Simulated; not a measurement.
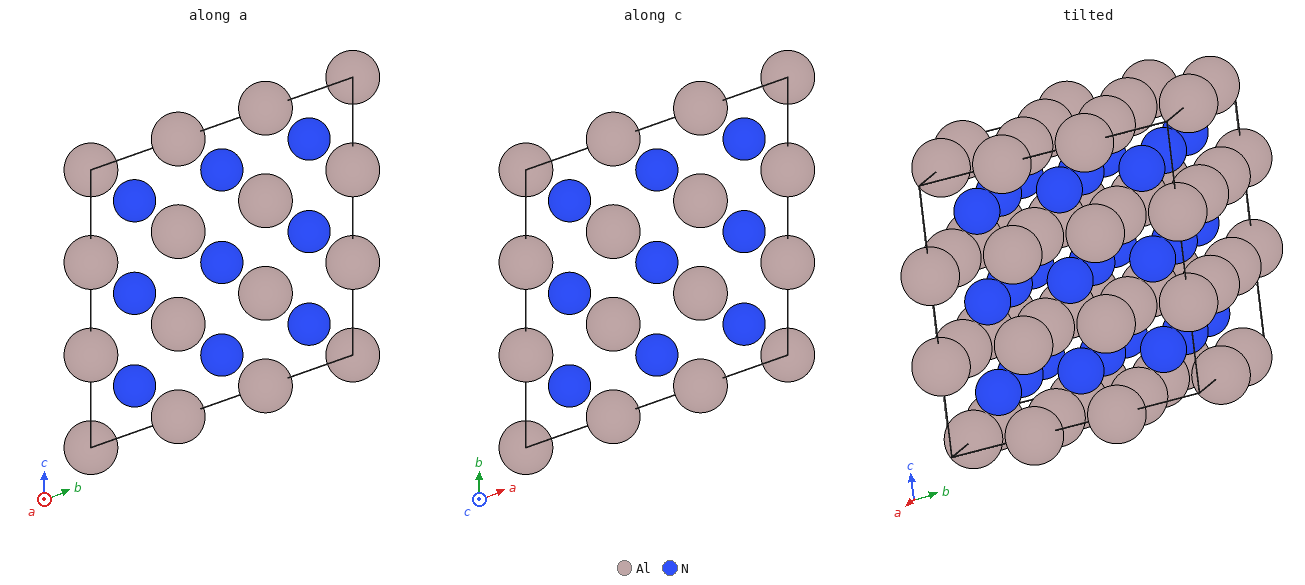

Spheres-only drawing of the structure, looking along the a axis, along the c axis and slightly off an axis. The simulation cell is drawn as a box.

The structure is one of Al$_{26}$N$_{27}$. The lattice is face-centred cubic and the space group Fm-3m (No. 225). Counting shared atoms by their share gives 26 Al, 27 N, or 53 atoms. The Al atoms are each bonded to six N in an octahedral arrangement.

Its origin is an entry, possibly a prediction, of the Crystallography Open Database, repeated into a supercell with a point defect put in. Earlier steps of the study may have refined or changed the cell and positions. An electronic-structure calculation with the program was run on it.

At this level of theory the cell isn't at rest (compressed, at 22 GPa and force components up to 2.2 eV/Å), so its distances can differ from those at equilibrium, the more so the softer the solid.

Timing: the run behind this (53 atoms in its input) took 84 s of wall time on one thread of Intel Xeon Platinum 8488C (Sapphire Rapids), with a peak memory of 1.3 GiB. The host was shared, so the time is rough. The program was a development build.
